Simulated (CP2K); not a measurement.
# SiTe2 (P-3m1) in CP2K: settings compared, part 2 of 2

CP2K 2026.2.

## Step 3: Single point, PBE

File site2_scf.inp:

```
&GLOBAL
  PROJECT site2_scf
  RUN_TYPE ENERGY_FORCE
  PRINT_LEVEL LOW
&END GLOBAL
&FORCE_EVAL
  METHOD QS
  STRESS_TENSOR ANALYTICAL
  &DFT
    BASIS_SET_FILE_NAME BASIS_MOLOPT_UZH
    POTENTIAL_FILE_NAME POTENTIAL_UZH
    &MGRID
      CUTOFF 450
      REL_CUTOFF 60
      NGRIDS 4
    &END MGRID
    &QS
      METHOD GPW
      EPS_DEFAULT 1.0E-10
    &END QS
    &KPOINTS
      SCHEME MONKHORST-PACK 8 8 4
      GAMMA_CENTERED T
      SYMMETRY T
      SYMMETRY_BACKEND SPGLIB
    &END KPOINTS
    &SCF
      SCF_GUESS ATOMIC
      EPS_SCF 1.0E-6
      MAX_SCF 100
      ADDED_MOS 12
      CHOLESKY OFF
      EPS_EIGVAL 1.0E-7
      &DIAGONALIZATION ON
        ALGORITHM STANDARD
      &END DIAGONALIZATION
      &MIXING ON
        METHOD BROYDEN_MIXING
        ALPHA 0.4
        BETA 1.5
        NBUFFER 8
      &END MIXING
      &SMEAR ON
        METHOD GAUSSIAN
        SIGMA [eV] 0.02
      &END SMEAR
    &END SCF
    &XC
      &XC_FUNCTIONAL PBE
      &END XC_FUNCTIONAL
    &END XC
    &PRINT
      &KPOINTS ON
      &END KPOINTS
      &MULLIKEN ON
      &END MULLIKEN
      &MO ON
        ENERGIES T
        OCCUPATION_NUMBERS T
        &EACH
          QS_SCF 0
        &END EACH
        ADD_LAST NUMERIC
      &END MO
      &E_DENSITY_CUBE ON
        STRIDE 1
      &END E_DENSITY_CUBE
      &V_HARTREE_CUBE ON
        STRIDE 1
      &END V_HARTREE_CUBE
      &ELF_CUBE ON
        STRIDE 1
      &END ELF_CUBE
    &END PRINT
  &END DFT
  &SUBSYS
    &CELL
      A 3.8004703723 0.0000000000 0.0000000000
      B -1.9002351861 3.2913038887 0.0000000000
      C 0.0000000000 0.0000000000 7.0790864000
      PERIODIC XYZ
    &END CELL
    &COORD
      Te  1.9002351864 1.0971012961 1.6040615139
      Te  -0.0000000002 2.1942025926 5.4750248861
      Si  0.0000000000 0.0000000000 0.0000000000
    &END COORD
    &KIND Te
      BASIS_SET TZVP-MOLOPT-PBE-GTH-q6
      POTENTIAL GTH-PBE-q6
    &END KIND
    &KIND Si
      BASIS_SET TZVP-MOLOPT-PBE-GTH-q4
      POTENTIAL GTH-PBE-q4
    &END KIND
    &PRINT
      &ATOMIC_COORDINATES ON
      &END ATOMIC_COORDINATES
      &CELL ON
      &END CELL
    &END PRINT
  &END SUBSYS
  &PRINT
    &FORCES ON
    &END FORCES
    &STRESS_TENSOR ON
    &END STRESS_TENSOR
  &END PRINT
&END FORCE_EVAL
```

Potentials or basis: POTENTIAL_UZH Te GTH-PBE-q6, Si GTH-PBE-q4; TZVP-MOLOPT-PBE-GTH basis.

Command:

```sh
OMP_NUM_THREADS=1 cp2k.psmp -i site2_scf.inp -o site2_scf.out
```

Wall time 21 s (1 thread of Arm Neoverse V1, shared host); peak memory 0.34 GiB.

The run converged. Its results:

```
Free energy            : -551.1670 eV
Pressure               : 1.4 GPa
Largest force          : 0.397 eV/Å
Band gap on the k mesh : none (metal or under the smearing width)
Mulliken charges       : Te +0.11; Si -0.22 e
```

Forces on the atoms (eV/Å):
```
Te   0.000  0.000  0.397
Te   0.000  0.000 -0.397
Si   0.000  0.000  0.000
```

Stress tensor (GPa, compression positive):
```
0.99 0.00 0.00
0.00 0.99 0.00
0.00 0.00 2.24
```

Levels at points of the mesh, in eV from the Fermi level:
```tsv
k point	band 5	band 6	band 7	band 8	band 9	band 10	band 11	band 12
(0.00, 0.00, 0.00)	-0.65	-0.65	-0.09	-0.09	0.96	3.25	3.36	3.36
(0.00, 0.00, 0.50)	-0.66	-0.66	-0.04	-0.04	1.80	3.08	3.22	3.22
(0.00, 0.50, 0.00)	-3.20	-2.86	-1.71	-0.46	-0.11	2.95	4.31	5.10
(0.00, 0.50, 0.50)	-2.81	-2.64	-1.19	-0.64	-0.61	2.88	4.46	4.77
```

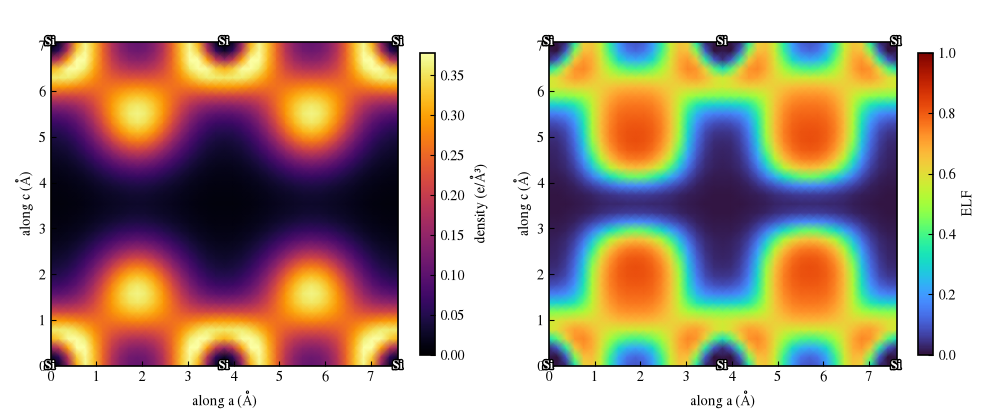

Density (left) and ELF (right) in the ac plane at y = 0.000 (fractional), which holds Si. Only atoms in the plane are labelled.

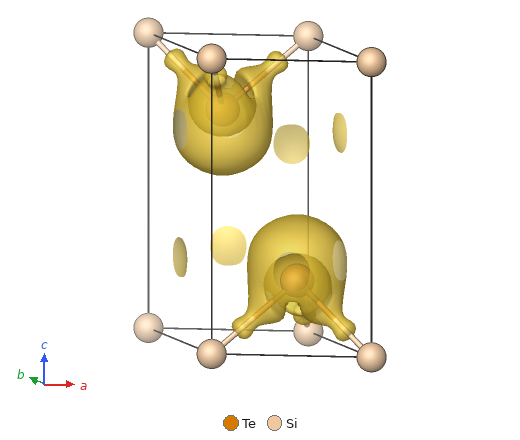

Surface of ELF = 0.78, just under the lower of the main maxima, in one cell; it is cut at the cell's faces.

ELF peaks at 0.93 beside Te, off the lines to its neighbours, 1.2 Å from Te; 0.84 on the Te–Si line, 1.0 Å from Te; 0.82 on the Si–Te line, 1.0 Å from Si.

Caveat: Mulliken charges move with the basis; this functional lacks dispersion, which binds the layers, so the pressure and a relaxed spacing across them are unreliable; the basis of atomic orbitals isn't converged, which shifts pressures, moduli and gaps.

## Step 4: Single point, LDA

Edit site2_scf.inp of step 3 so:

```diff
@@ -10,3 +10,3 @@
     BASIS_SET_FILE_NAME BASIS_MOLOPT_UZH
-    POTENTIAL_FILE_NAME POTENTIAL_UZH
+    POTENTIAL_FILE_NAME GTH_POTENTIALS
     &MGRID
@@ -44,3 +44,3 @@
         METHOD GAUSSIAN
-        SIGMA [eV] 0.02
+        SIGMA [eV] 0.05
       &END SMEAR
@@ -48,3 +48,7 @@
     &XC
-      &XC_FUNCTIONAL PBE
+      &XC_FUNCTIONAL
+        &LDA_X
+        &END LDA_X
+        &LDA_C_PW
+        &END LDA_C_PW
       &END XC_FUNCTIONAL
@@ -64,11 +68,2 @@
       &END MO
-      &E_DENSITY_CUBE ON
-        STRIDE 1
-      &END E_DENSITY_CUBE
-      &V_HARTREE_CUBE ON
-        STRIDE 1
-      &END V_HARTREE_CUBE
-      &ELF_CUBE ON
-        STRIDE 1
-      &END ELF_CUBE
     &END PRINT
@@ -83,4 +78,5 @@
     &COORD
-      Te  1.9002351864 1.0971012961 1.6040615139
-      Te  -0.0000000002 2.1942025926 5.4750248861
+      SCALED
+      Te  0.6666666667 0.3333333333 0.2265916000
+      Te  0.3333333333 0.6666666667 0.7734084000
       Si  0.0000000000 0.0000000000 0.0000000000
@@ -89,3 +85,3 @@
       BASIS_SET TZVP-MOLOPT-PBE-GTH-q6
-      POTENTIAL GTH-PBE-q6
+      POTENTIAL GTH-PADE-q6
     &END KIND
@@ -93,3 +89,3 @@
       BASIS_SET TZVP-MOLOPT-PBE-GTH-q4
-      POTENTIAL GTH-PBE-q4
+      POTENTIAL GTH-PADE-q4
     &END KIND
@@ -100,2 +96,4 @@
       &END CELL
+      &SYMMETRY ON
+      &END SYMMETRY
     &END PRINT
```

Potentials or basis: GTH_POTENTIALS Te GTH-PADE-q6, Si GTH-PADE-q4; TZVP-MOLOPT-PBE-GTH basis.

Command:

```sh
OMP_NUM_THREADS=1 cp2k.psmp -i site2_scf.inp -o site2_scf.out
```

It took 15 s on 1 thread of Arm Neoverse V1, shared host; peak memory 0.34 GiB.

It converged, with:

| Property | Result |
| --- | --- |
| Free energy | -556.0250 eV |
| Pressure | -1.9 GPa |
| Largest force | 0.108 eV/Å |
| Band gap on the k mesh | none (metal or under the smearing width) |
| Mulliken charges | Te +0.11; Si -0.22 e |

Forces on the atoms (eV/Å):
```
Te   0.000  0.000  0.108
Te   0.000  0.000 -0.108
Si   0.000  0.000  0.000
```

Stress tensor (GPa, compression positive):
```
-2.49  0.00  0.00
 0.00 -2.49  0.00
 0.00  0.00 -0.86
```

Levels at points of the mesh, in eV from the Fermi level:
```tsv
k point	band 4	band 5	band 6	band 7	band 8	band 9	band 10	band 11	band 12	band 13
(0.00, 0.00, 0.00)	-0.90	-0.63	-0.63	-0.08	-0.08	0.86	3.22	3.37	3.37	6.24
(0.00, 0.00, 0.50)	-2.50	-0.65	-0.65	-0.03	-0.03	1.74	3.04	3.23	3.23	7.80
(0.00, 0.50, 0.00)	-5.29	-3.17	-2.83	-1.72	-0.45	-0.11	2.93	4.32	5.13	5.50
(0.00, 0.50, 0.50)	-5.47	-2.78	-2.61	-1.18	-0.68	-0.61	2.87	4.43	4.78	5.05
```

Caveat: Mulliken charges move with the basis; the basis of atomic orbitals isn't converged, which shifts pressures, moduli and gaps. Spin-orbit coupling is left out, which matters for the levels of Te.

## Step 5: Overview

| level | potentials or basis | smearing | gap on the mesh (eV) | pressure (GPa) | largest force (eV/Å) |
| --- | --- | --- | --- | --- | --- |
| PBEsol | POTENTIAL_UZH Te GTH-PBE-q6, Si GTH-PBE-q4; TZVP-MOLOPT-PBE-GTH basis | gaussian 0.02 eV | none | 0.2 | 0.43 |
| PBE | POTENTIAL_UZH Te GTH-PBE-q6, Si GTH-PBE-q4; TZVP-MOLOPT-PBE-GTH basis | gaussian 0.02 eV | none | 1.4 | 0.40 |
| LDA | GTH_POTENTIALS Te GTH-PADE-q6, Si GTH-PADE-q4; TZVP-MOLOPT-PBE-GTH basis | gaussian 0.05 eV | none | -1.9 | 0.11 |

Alike in all rows: task single point; no spin polarisation; cell as given; k mesh 8 × 8 × 4.

Caveats: the basis of atomic orbitals isn't converged, which shifts pressures, moduli and gaps; this functional lacks dispersion, which binds the layers, so the pressure and a relaxed spacing across them are unreliable (some runs); the potentials were made for another functional, which shifts forces and pressure (some runs).

Absolute energies hang on the potentials; compare differences alone.
